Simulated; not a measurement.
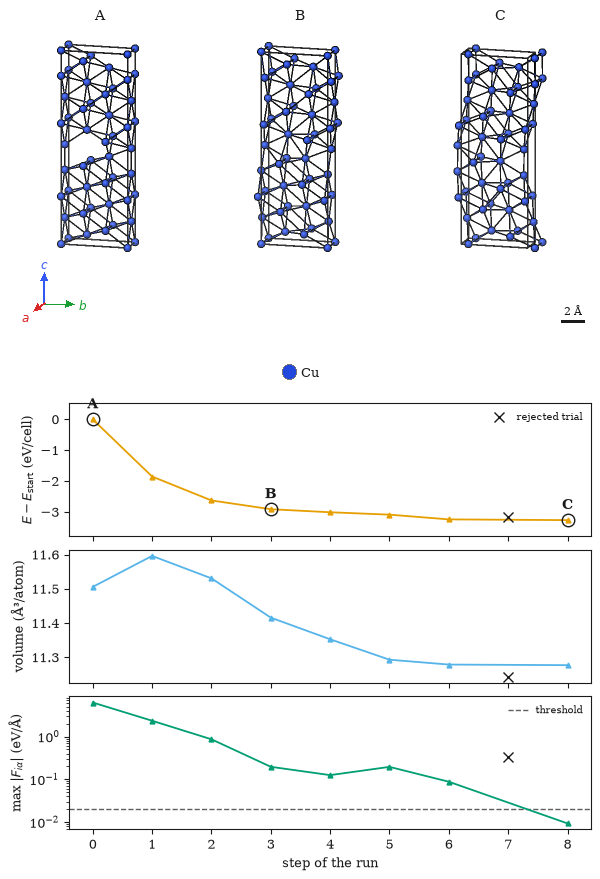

Frames of a relaxation of an interface cell of composition Cu, marked on the history of the run. Style: ball-and-stick. Shown: the cell of the calculation, slightly off an axis.

Case: symmetric tilt boundary Sigma 3 (2 1 1), mirror on a plane, shift [0.5, 0].

Theory: DFT PBEsol, scalar-relativistic, plane waves, PAW. (plane-wave cutoff 420 eV; k-point mesh 14 × 6 × 2; occupations gaussian; smearing width 0.1 eV; no spin polarisation; cell relaxed at fixed a, b, alpha, beta, gamma; force threshold 0.02 eV/Å; at most 60 steps)

What happens along the run?

The run was cut off at its time limit before the relaxation converged, so the last structure is only a point on the way. After 7 accepted moves (8 points after the start) the energy has fallen by 3.262 eV per cell of the calculation. The largest force component goes from 6.2 to 0.0093 eV/Å. Pressure: 5.59 GPa at the start and 2.25 GPa at the end. The line search rejected the trial step at point 7 of the run, counted from 0. The largest moves relative to the cell, 1.00 Å, are those of Cu atoms. Cell: a unchanged at 2.520 Å, b unchanged at 6.172 Å, c 17.757 → 17.404 Å (−2.0 %). Volume −2.0 %. Among the contacts that change: Cu–Cu 3.563 → 2.574 Å, Cu–Cu 2.520 → 3.458 Å, Cu–Cu 2.520 → 3.385 Å, Cu–Cu 3.563 → 2.722 Å. New near contacts form: Cu–Cu (3.31 → 2.50 Å), Cu–Cu (3.56 → 2.57 Å), Cu–Cu (3.56 → 2.58 Å). Near contacts open: Cu–Cu (2.52 → 3.39 Å), Cu–Cu (2.52 → 3.45 Å), Cu–Cu (2.52 → 3.46 Å). Cost: 26 min on 4 threads of Intel(R) Xeon(R) 6975P-C (Granite Rapids), on a shared host, peak memory 4.3 GiB. From step 0 to 3: Cu atoms move most (0.44 Å), volume −0.8 %, energy −2.908 eV per cell of the calculation. From step 3 to 8: Cu atoms move most (0.67 Å), volume −1.2 %, energy −0.353 eV per cell of the calculation.
